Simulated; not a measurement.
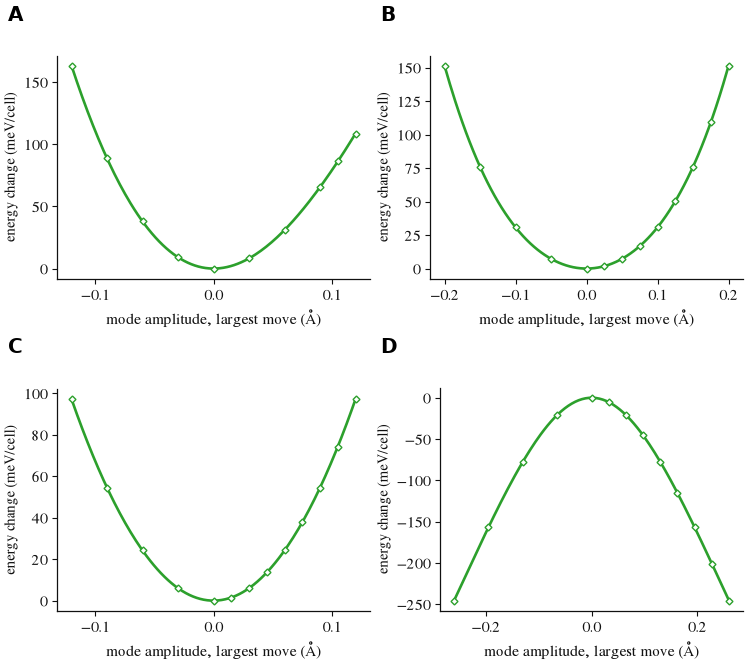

Each panel shows the energy change against mode amplitude for one of these solids: AlCu₃, Pm-3m (No. 221), 12.1 Å³/atom; HfO₂, Fm-3m (No. 225), 11.2 Å³/atom; Ta₂O₅, Pmmm (No. 47), 13.0 Å³/atom; ZrO₂, P4_2/nmc (No. 137), 11.3 Å³/atom.

Computed with an electronic-structure code: a normal mode of the cell frozen into a crystal at growing amplitude, by plane-wave density functional theory with PAW datasets, free energies less that of the undisturbed cell, pressure positive in compression; scalar-relativistic. Level: r2SCAN, no spin polarisation.

Match the panels to the solids.

A is ZrO₂ (energy change from 0.0 meV/cell to 163.1 meV/cell); B is HfO₂ (energy change from 0.0 meV/cell to 151.4 meV/cell); C is AlCu₃ (energy change from 0.0 meV/cell to 97.2 meV/cell); D is Ta₂O₅ (energy change from −245.6 meV/cell to 0.0 meV/cell).

For HfO₂, limits of the calculation: reference crystal is not relaxed.

Run times: 37 of the runs behind this (r2SCAN single point; inputs of 3 to 7 atoms) took 4 to 57 s of wall time each (median 9.7 s), on 1 to 2 threads of various AMD EPYC, Arm Neoverse and Intel Xeon processors. The hosts were shared, so the times are rough. The program was a development build.
